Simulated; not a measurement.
## Electronic structure of W₃N₄ in real space

```yaml
crystal:
  lattice:
    - [4.32154, 0.00000, 0.00000]
    - [0.00000, 4.32154, 0.00000]
    - [0.00000, 0.00000, 4.42694]
  atoms:
    - { symbol: W, position: [0.50000, 0.50000, 0.00000] }
    - { symbol: W, position: [0.00000, 0.50000, 0.50000] }
    - { symbol: W, position: [0.50000, 0.00000, 0.50000] }
    - { symbol: N, position: [0.50000, 0.50000, 0.50000] }
    - { symbol: N, position: [0.50000, 0.00000, 0.00000] }
    - { symbol: N, position: [0.00000, 0.50000, 0.00000] }
    - { symbol: N, position: [0.00000, 0.00000, 0.50000] }
```

Space group P4/mmm; changed on purpose from its base cell (strain +0.025 along x and y, +0.050 along z, atoms carried along); computed pressure about −27 GPa in this cell.

Computed with DFT PBE, scalar-relativistic, plane waves, PAW.

The density is the valence pseudo-density of a PAW calculation; it isn't the true density close to the nuclei.

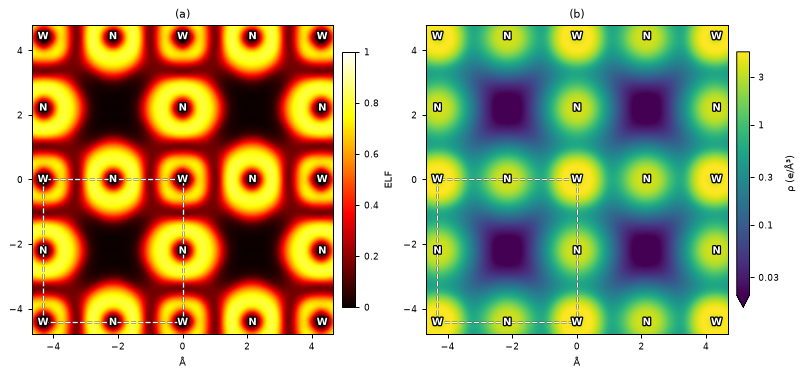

Figure 1. (a) ELF; (b) valence electron density on the (010) plane of the conventional cell.

Question: Describe what can be read from this map.

Answer: The plane passes through W and N nuclei.
W–N (2.16 Å): ρ at the midpoint is about 0.62 e/Å³; the ELF peaks at about 0.80 in the valence shell of N, 0.6 Å from its nucleus, and is about 0.20 at the midpoint.
W–N (2.21 Å): ρ is about 0.56 e/Å³ halfway; the ELF peaks at about 0.80 in the valence shell of N, 0.6 Å from its nucleus, and is about 0.20 at the midpoint.
Between the atoms the lowest density in this plane is 0.01 e/Å³.
The features right at W lie inside the PAW spheres, where the map follows smoothed inner orbitals and isn't to be read closely.

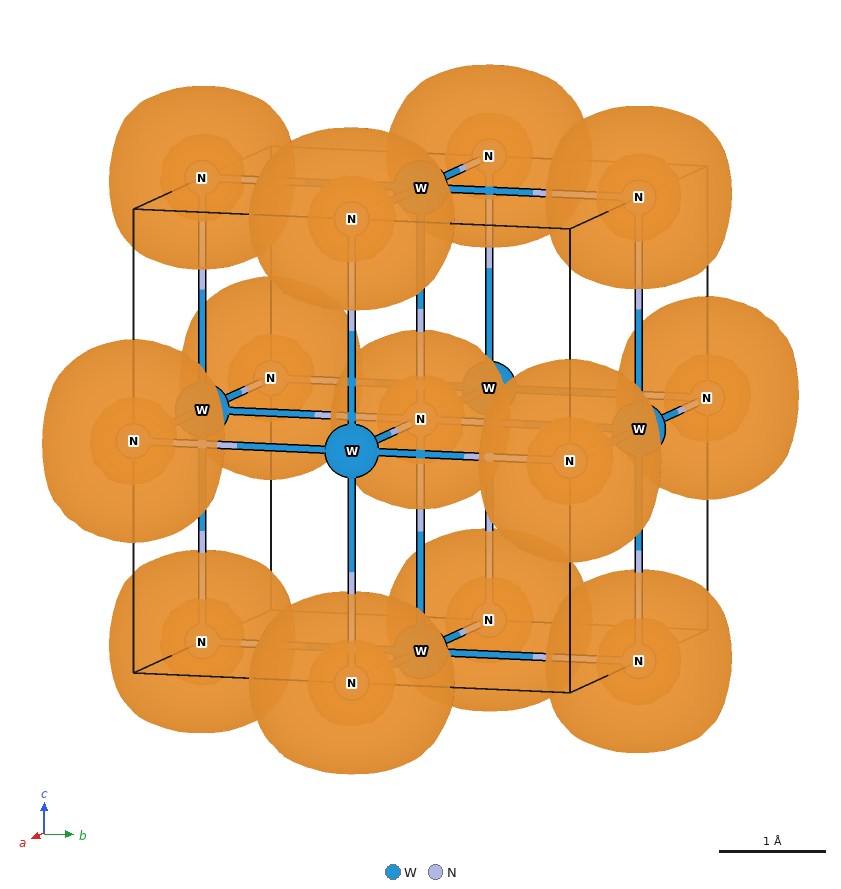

Figure 2. Isosurface of the electron localisation function at 0.65 (orange), seen slightly off an axis. Only the valence region is drawn (cores and ρ < 0.01 e/Å³ removed). Sticks mark near contacts.

Question: What do the ELF domains correspond to?

Answer: At this value the surface marks out four regions wrapped around N (the valence shell of each), counted in one cell of 7 atoms. Regions shared between cells count once.

Question: Metal or insulator at this level of theory?

Answer: It has no gap at the Fermi level in this calculation; for some compounds with open d or f shells that is a failure of the functional, or of the magnetic order tried, and not a property.

The PBE single point behind this (7 atoms in its input) took 27 s of wall time on 2 threads of Intel Xeon at 2.5 GHz (Skylake/Cascade Lake), with a peak memory of 0.57 GiB. Command: `dft run input.yaml --threads 2 --pin off --max-ram 5120MiB --backend cpu --events-out ev --progress --plain --runs-dir out`. The host was shared, and the program was a development build.
